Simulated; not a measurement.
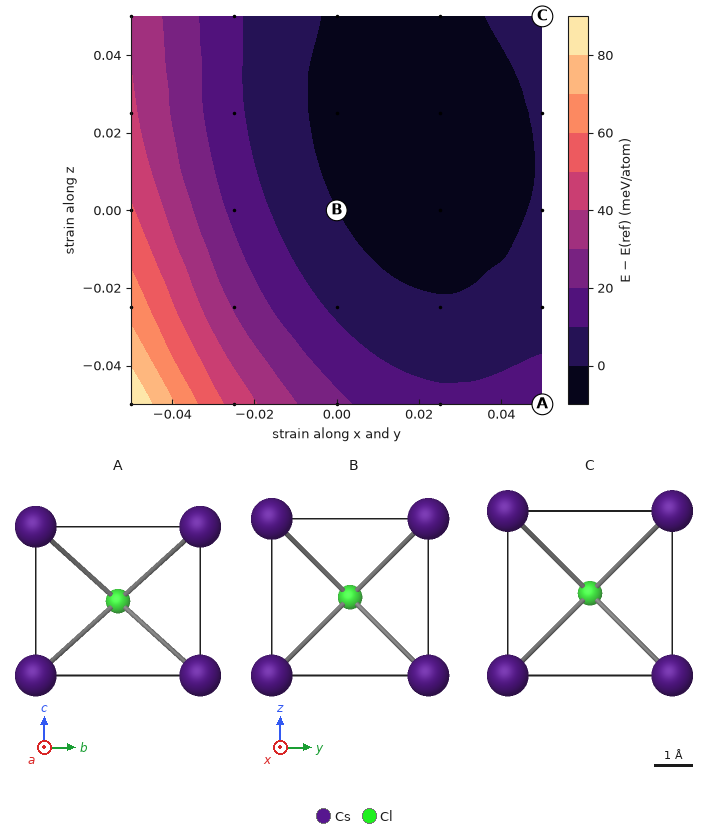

Crystalline CsCl (Pm-3m): the cell is strained equally along x and y and separately along z, with the atoms kept at their fractional coordinates. x, y and z are the Cartesian axes of the input. The map is interpolated between the computed points (dots). The lettered frames are marked on it. A ball-and-stick model of the cell of the calculation, seen along the a axis.

Computed with an electronic-structure code, DFT PBE, scalar-relativistic, plane waves, PAW. Settings: plane-wave cutoff 420 eV; k-point mesh 6 × 6 × 6; occupations gaussian; smearing width 0.05 eV; no spin polarisation. Energies (free energies at the smearing named) are counted from the cell as listed in its source, which wasn't relaxed.

Question: Describe the energy landscape.

Answer: In pairs of (strain along x and y; strain along z): the lowest computed point lies at (0.025, 0.025) (−6.0 meV/atom), the highest at (−0.050, −0.050) (89.0 meV/atom). The valley is tilted: raising the in-plane strain is made harder by raising the strain along z. Over the ranges scanned the energy rises more along the first axis, the in-plane strain. The pressure runs from −1.0 GPa at (0.050, 0.050) to 5.3 GPa at (−0.050, −0.050). The frames lie at A (0.050, −0.050): 15.4 meV/atom, B (0.000, 0.000): 0.0 meV/atom, C (0.050, 0.050): 5.1 meV/atom.

Time and hardware: 25 of the runs behind this (PBE single point; inputs of 2 atoms) took 1.2 to 2.9 s of wall time each (median 2.3 s), on one thread of Arm Neoverse V1. Launch command: `dft run input.yaml --threads 1 --pin off --max-ram 2560MiB --backend cpu --events-out ev --progress --plain --runs-dir out`. The hosts were shared with other jobs. The program was a development build.
